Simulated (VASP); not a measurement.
Consider CaO.

```xyz
4
Lattice="3.9517 0.0000 0.0000 -1.9758 3.4222 0.0000 0.0000 0.0000 4.7365" Properties=species:S:1:pos:R:3 pbc="T T T"
Ca    1.9758    1.1407    1.1841
Ca    0.0000    2.2815    3.5524
O     1.9758    1.1407    3.5524
O     0.0000    2.2815    1.1841
```

Space group P6₃/mmc; a structure from a database of computed crystals, not necessarily the ambient phase; computed pressure about 4 GPa in this cell.

All numbers below come from Kohn-Sham DFT of a periodic cell, PBE, VASP PAW PBE potentials, recommended in VASP 6.6.1.

Question: Predict the valence pseudo-density and electron localisation function between the atoms.

Answer: Ca–O (2.28 Å): ρ is about 0.33 e/Å³ halfway; the ELF peaks at about 0.85 in the valence shell of O, 0.6 Å from its nucleus, and drops to about 0.10 between the two atoms; a largely ionic contact.
Ca–O (2.37 Å): ρ at the midpoint is about 0.28 e/Å³; the ELF peaks at about 0.85 in the valence shell of O, 0.7 Å from its nucleus, and drops to about 0.05 between the two atoms: a closed-shell, largely ionic contact.

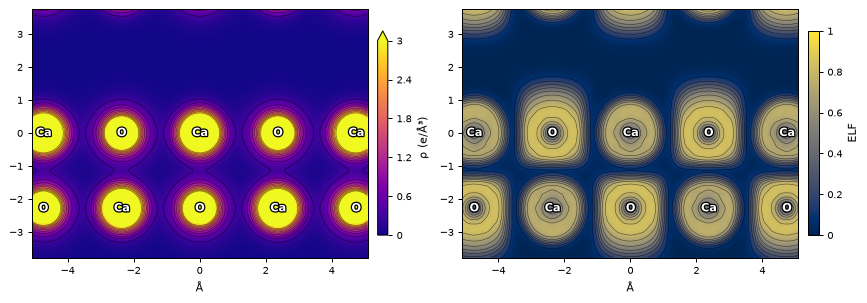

Computed valence pseudo-density and electron localisation function on the (110) plane of the conventional cell, in this order. 

Core electrons are frozen (PAW), and the valence fields are smoothed inside the atomic spheres.

Timing: the PBE single point behind this (4 atoms in its input) took 23 s (wall time) on one MPI rank of Intel Xeon 6975P-C (Granite Rapids). The command was `mpirun -np 1 vasp_std > vasp.out`. The host was shared, so the time is rough.
